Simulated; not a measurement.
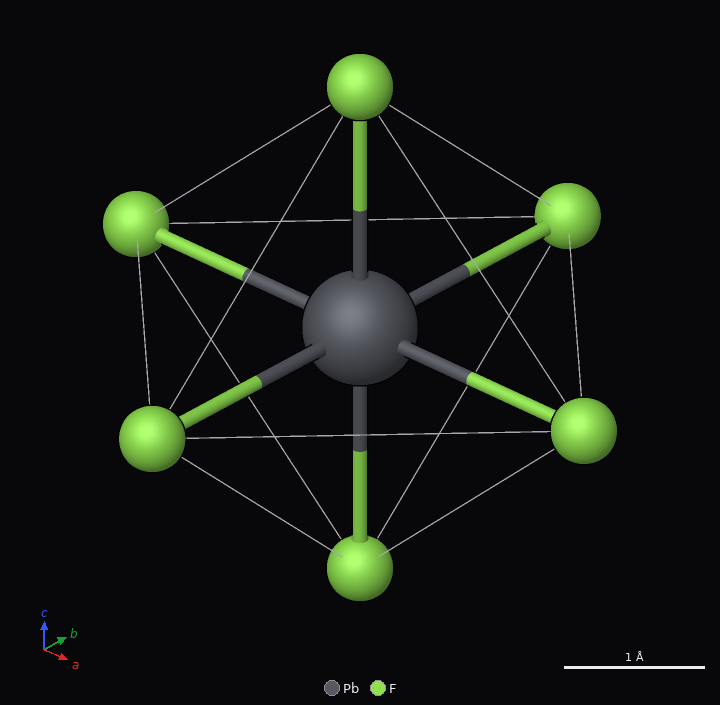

Coordination of Pb in PbF₄ (I4/mmm). Shape measures S are computed against regular polyhedra or, for capped shapes, the nearer of the equal-edge and equal-bond forms. Origin: coordinates from a relaxation with the program, DFT PBE, scalar-relativistic, plane waves, PAW.

Q: Name the coordination polyhedron and say how regular it is.

A: PbF6: a slightly distorted octahedron (coordination number 6, S = 0.20; next best trigonal prism, S = 16.9).

Q: Is there a pattern of short and long bonds?

A: Yes, a 2 + 4 pattern: 2 short (1.99 Å on average) and 4 long (2.19 Å).

Q: Does the central atom sit at the centroid of its ligands?

A: Yes, to within 0.01 Å; the site symmetry is 4/mmm.

Cost: a run of the PBE cell relaxation behind this (5 atoms in its input) took 22 s of wall time on one thread (processor not recorded). The program was a development build.
